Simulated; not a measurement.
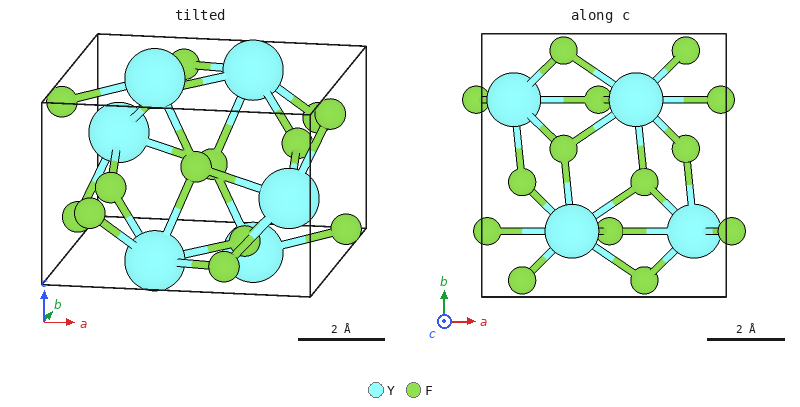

The crystal in a ball-and-stick representation, seen slightly off an axis and along the c axis. Thin lines show the conventional unit cell, with boundary atoms drawn in all their periodic places.

It has the composition YF₃. It belongs to space group Pnma (No. 62) and has a primitive orthorhombic lattice. Cell content: 4 Y, 12 F, that is 4 formula units. Around each Y lie nine F at about 2.3 to 2.5 Å. Each F atom is coordinated by three Y at about 2.3 to 2.5 Å. The bonds build a three-dimensional framework.

It goes back to a structure listed in the Materials Project. Earlier steps of the study, as a rule a relaxation of our own, may have changed the cell and positions, so they can lie some per cent off the listed ones. An electronic-structure calculation with the program was run on it.

Cost: the HSE06 single point behind this (16 atoms in its input) needed 37 s of wall time on one NVIDIA H100 GPU, with 2 threads of AMD EPYC 7R13 (Zen 3). The host was shared, and the program was a development build.
